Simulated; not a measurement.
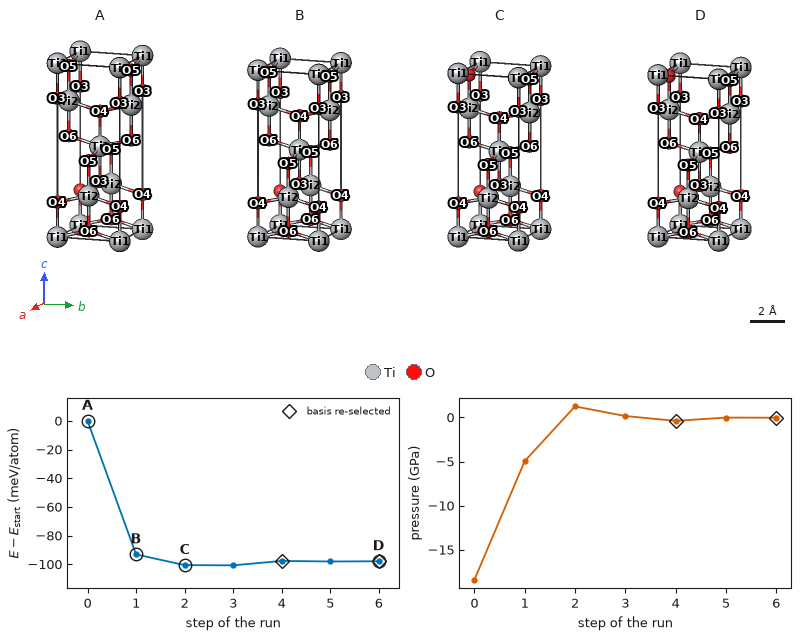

Frames of a relaxation of crystalline TiO₂ (a generated structure, set up in I4_1/amd) (coarse preliminary run), marked on the history of the run. The picture is a ball-and-stick view of the conventional cell (2 times the calculation's cell), seen slightly off an axis. Lengths and directions refer to the drawn axes.

Case: Zr → Ti on all its sites, cell and atoms relaxed.

Computed with DFT PBE, scalar-relativistic, plane waves, PAW. (plane-wave cutoff 420 eV; k-point mesh 8 × 8 × 8; occupations gaussian; smearing width 0.1 eV; no spin polarisation; cell and atoms relaxed; force threshold 0.05 eV/Å; at most 60 steps)

Question: What happens along the run?

Answer: The energy falls by 97.9 meV per atom in 4 accepted moves (6 points after the start). The largest force component goes from 0.22 to 0.027 eV/Å. The pressure goes from −18.40 to −0.03 GPa. The SCF was repeated twice at an unchanged geometry on a basis and grid sized afresh for the cell, which shifted the energy by 3.1 meV per atom at most. The largest moves relative to the cell, 0.050 Å, are those of O3, O4, O5 and O6. O6 goes along −c. Ti stays in place. The drawn cell changes as follows: a = b 3.904 → 3.800 Å (−2.7 %), c 10.421 → 9.698 Å (−6.9 %); the volume changes by −11.8 %. Among the contacts that change: Ti1–Ti2 3.255 → 3.080 Å, Ti1–O3 2.097 → 2.001 Å, Ti1–O5 2.017 → 1.947 Å. Bond angles that change, for instance: O5–Ti1–O5 150.8° → 154.9°, Ti1–O5–Ti1 150.8° → 154.9°, O3–Ti1–O5 75.4° → 77.4°. The space group stays I4_1/amd (No. 141). Energy changes below include the shifts from bases selected anew. From step 0 to 1: O atoms move most (0.02 Å), volume −8.8 %, energy −93.1 meV per atom. From step 1 to 2: O atoms move most (0.02 Å), volume −3.4 %, energy −7.5 meV per atom. From step 2 to 6: volume +0.1 %, energy +2.7 meV per atom.

A run of the PBE cell relaxation behind this (6 atoms in its input) needed 56 s (wall time) on one thread of Intel Xeon Platinum 8259CL (Skylake/Cascade Lake), with a peak memory of 0.47 GiB. Command: `dft run input.yaml --threads 1 --pin off --max-ram 2560MiB --backend cpu --events-out ev --progress --plain --runs-dir out`. The host was shared with other jobs. The program was a development build.
